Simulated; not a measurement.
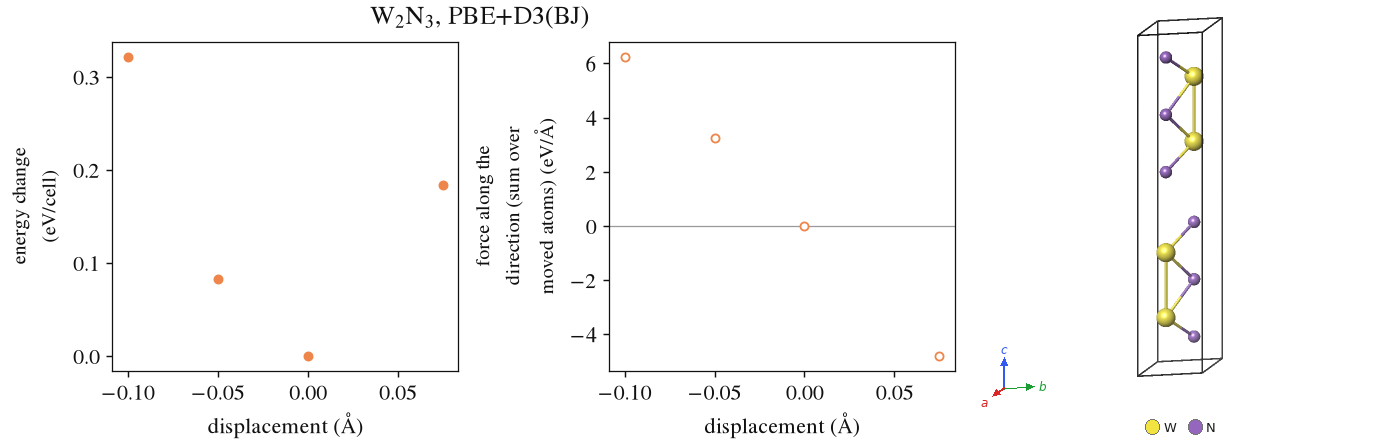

The picture above shows the energy change and force along the direction (sum over moved atoms) against displacement for W₂N₃, space group P6_3/mmc (No. 194). The cell is drawn beside the plot.

Starting cell:
```yaml
crystal:
  lattice:
    - [2.89470, 0.00000, 0.00000]
    - [-1.44735, 2.50688, 0.00000]
    - [0.00000, 0.00000, 15.30457]
  atoms:
    - { symbol: W, position: [0.66667, 0.33333, 0.15464] }
    - { symbol: W, position: [0.33333, 0.66667, 0.84536] }
    - { symbol: W, position: [0.33333, 0.66667, 0.65464] }
    - { symbol: W, position: [0.66667, 0.33333, 0.34536] }
    - { symbol: N, position: [0.66667, 0.33333, 0.91822] }
    - { symbol: N, position: [0.33333, 0.66667, 0.08178] }
    - { symbol: N, position: [0.33333, 0.66667, 0.41822] }
    - { symbol: N, position: [0.66667, 0.33333, 0.58178] }
    - { symbol: N, position: [0.66667, 0.33333, 0.75000] }
    - { symbol: N, position: [0.33333, 0.66667, 0.25000] }
```

Computed with an electronic-structure code: all atoms of one element of a crystal moved along a line, all else fixed, by plane-wave density functional theory with PAW datasets, free energies less that of the undisturbed cell; scalar-relativistic. Level: PBE with D3(BJ), no spin polarisation.

wave cutoff 420 eV; k mesh 18×18×4; occupations Gaussian; smearing width 0.15 eV; k shift (0, 0, 0) (mesh steps); start relaxed; moved element W; direction (1, 0, 0) (Cartesian unit vector).

### Is the given structure stable along this path?

Yes: the energy rises on both sides of the starting structure, which is therefore a minimum along this path.

### What does the force along the direction (sum over moved atoms) do across the range?

It falls from 6.3 eV/Å at displacement −0.100 Å to −4.8 eV/Å at 0.075 Å, and changes sign near 0.000 Å.

Time and hardware: 4 of the runs behind this (PBE+D3(BJ) single point; inputs of 10 atoms) took 52 s to 2 min of wall time each, on 2 threads of Arm Neoverse V1 or Intel Xeon at 2.5 GHz (Skylake/Cascade Lake). Launch command: `dft run input.yaml --threads 2 --pin off --max-ram 5120MiB --backend cpu --events-out ev --progress --plain --runs-dir out`. The hosts were shared, and the program was a development build.
